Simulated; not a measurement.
Ga16SbP15 (cell charge +1, with a compensating background) (cell with a defect)

The calculation's input:

```
crystal:
  lattice:
    - [-5.5051169764, 5.5051169764, -5.5051169764]
    - [5.5051169764, -5.5051169764, -5.5051169764]
    - [-5.5051169764, -5.5051169764, 5.5051169764]
  atoms:
    - { symbol: Ga, position: [-0.0037300315, 0.2254538747, 0.7479476978], spin: 0.2 }
    - { symbol: Ga, position: [0.7473723685, 0.2478391619, 0.9966807734] }
    - { symbol: Ga, position: [0.5006957458, 0.2528808677, 0.2512928385] }
    - { symbol: Ga, position: [0.2511585098, -0.0015766462, 0.7499657159] }
    - { symbol: Ga, position: [0.2459334226, 0.2477788807, 0.4980381949] }
    - { symbol: Ga, position: [0.9993287885, 0.9983291736, 1.0017576943] }
    - { symbol: Ga, position: [0.752434156, 0.001026161, 0.2512146777] }
    - { symbol: Ga, position: [0.4978434644, 0.7514881459, 0.7499085304] }
    - { symbol: Ga, position: [0.5006290199, 0.0010988853, 0.5031392814] }
    - { symbol: Ga, position: [0.2662304232, 0.7690338353, 1.0194985784], spin: 0.2 }
    - { symbol: Ga, position: [-0.0008125694, 0.7514584201, 0.2485280778] }
    - { symbol: Ga, position: [0.7274389583, 0.4991330199, 0.7509321224], spin: 0.2 }
    - { symbol: Ga, position: [0.7473194401, 0.7464117957, 0.4980818717] }
    - { symbol: Ga, position: [0.4978456328, 0.4998391114, 1.0017967367] }
    - { symbol: Ga, position: [0.2510611804, 0.4996422665, 0.2485708241] }
    - { symbol: Ga, position: [0.0001172526, 0.5016196241, 0.4804182577], spin: 0.2 }
    - { symbol: Sb, position: [-0.0020483045, 0.4996967923, 0.7497488671], spin: 0.2 }
    - { symbol: P, position: [0.7461898693, 0.4996724674, 0.002676954] }
    - { symbol: P, position: [0.4992017994, 0.4996270934, 0.2498799944] }
    - { symbol: P, position: [0.2519943725, 0.2467815812, 0.7499460493] }
    - { symbol: P, position: [0.2519710771, 0.4996625213, 0.4969696916] }
    - { symbol: P, position: [-0.0007953361, 0.2466992323, 0.0026373933] }
    - { symbol: P, position: [0.7465699816, 0.2469822438, 0.2442588291] }
    - { symbol: P, position: [0.4992569719, -0.0003351259, 0.7499006083] }
    - { symbol: P, position: [0.4934461181, 0.2468874234, 0.4970982923] }
    - { symbol: P, position: [0.2522357981, 0.0053957255, 0.0028768221] }
    - { symbol: P, position: [-0.0008090238, -0.0003962605, 0.2498466658] }
    - { symbol: P, position: [0.7462960898, 0.7524379899, 0.7499635779] }
    - { symbol: P, position: [0.7464061812, -0.0061397286, 0.4970654548] }
    - { symbol: P, position: [0.5047981001, 0.7526933839, 0.0028764087] }
    - { symbol: P, position: [0.2521753442, 0.7526039278, 0.2556853782] }
    - { symbol: P, position: [-0.0007654131, 0.7525517153, 0.4970178072] }
  host:
    lattice:
      - [0.0, 2.7525584882, 2.7525584882]
      - [2.7525584882, 0.0, 2.7525584882]
      - [2.7525584882, 2.7525584882, 0.0]
    atoms:
      - { symbol: Ga, position: [0.0, 0.0, 0.0] }
      - { symbol: P, position: [0.25, 0.25, 0.25] }
total_charge: 1
basis:
  ecutwfc: 420
  xc_grid: 2
kpoints:
  mp_grid: { grid: [2, 2, 2], shift: [0.5, 0.5, 0.5] }
hamiltonian:
  xc: pbe
scf:
  occupations: { method: gaussian, width: 0.01 }
output:
  forces: true
  stress: false
  eigenvalues: true
  populations: true
  charged_corrections:
    defect_position: [0.0, 0.5, 0.75]
    epsilon: [[12.8535, 0.0, 0.0], [0.0, 12.8535, 0.0], [0.0, 0.0, 12.8535]]
  write_density: true
  write_potential: true
  elf: true
  volumetric_format: npy
magnetization:
  spin_polarized: true
relax:
  adjacent_minimum: "off"
  f_tol: 0.025
  max_steps: 45
```

Run with:

```sh
dft run input.yaml --threads 4 --pin off --max-ram 10240MiB --backend cpu --events-out ev --progress --plain --runs-dir out
```

The fields are those of the run's last geometry, not of the input's.

Spin-polarised.

Theory: DFT PBE, scalar-relativistic, plane waves, PAW.

What can the converged valence pseudo-density and electron localisation function tell about the bonding?

Ga–P (2.35 Å): ρ at the midpoint is about 0.52 e/Å³; the ELF peaks at about 0.90 in the valence shell of P, 0.7 Å from its nucleus, and is about 0.75 at the midpoint.
Ga–Sb (2.60 Å): ρ is about 0.44 e/Å³ halfway; the ELF peaks at about 0.70 between the atoms.

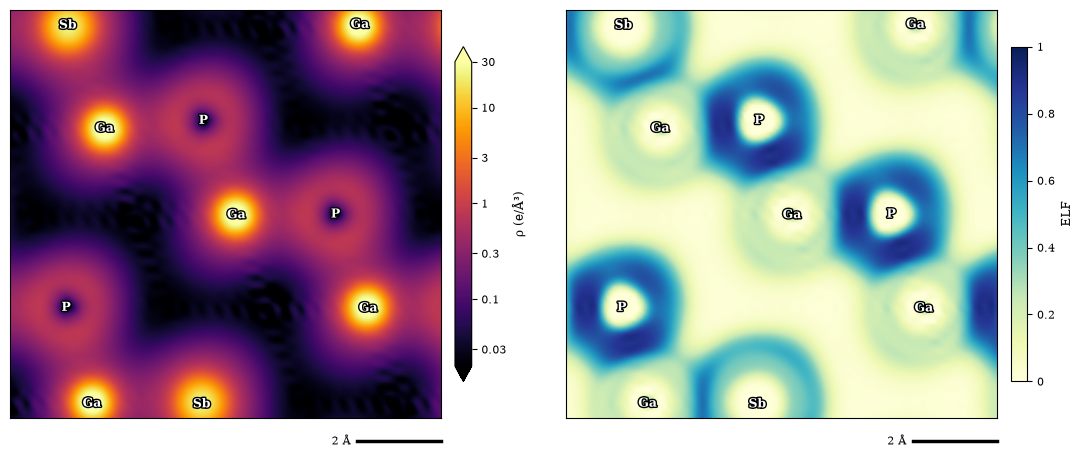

Computed valence pseudo-density and electron localisation function on the (100) plane of the calculation cell, in this order. 

The density is the valence pseudo-density of a PAW calculation; it isn't the true density close to the nuclei.

The PBE relaxation behind this (32 atoms in its input) took 2 min on 4 threads of AMD EPYC 9R45 (Zen 5), with a peak memory of 2.7 GiB. The machine was shared, and the program was a development build.
